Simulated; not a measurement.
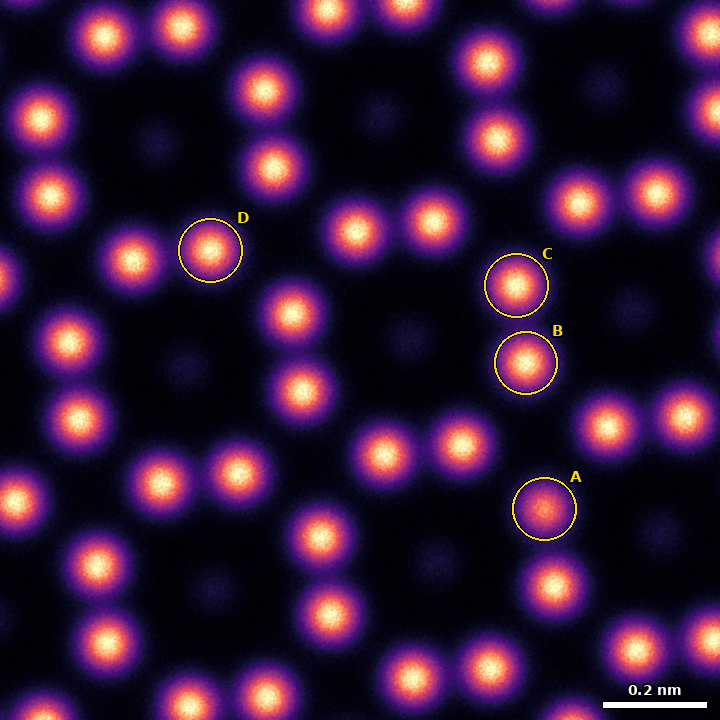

Dark-field STEM-like image of Ta2Si (I4/mcm, No. 140) along [001]. Simulated incoherent Z contrast: every atom adds Z^1.8 spread by a probe of 0.80 Å full width; channelling and multiple scattering are left out. The probe carries 15 % of its weight in a tail 2.5 times as wide. Shot noise was added.

The sample is 4 repeats (20.3 Å) thick. One point defect was put into the perfect crystal, without relaxing the atoms around it. Brightness is counted from the darkest point of the image. Host structure: coordinates from a relaxation with DFT PBE, scalar-relativistic, plane waves, PAW.

> Which ringed column holds the defect, and does it scatter more or less than its equals?

A; it scatters less. The column holds 4 atoms (Ta) through the sample, and one Ta atom is missing, so its peak drops to about 75 % of that of its equals.

Timing: the PBE cell relaxation behind this (6 atoms in its input) needed 2.1 min on one thread of Arm Neoverse V2, with a peak memory of 0.54 GiB. The host was shared, and the program was a development build.
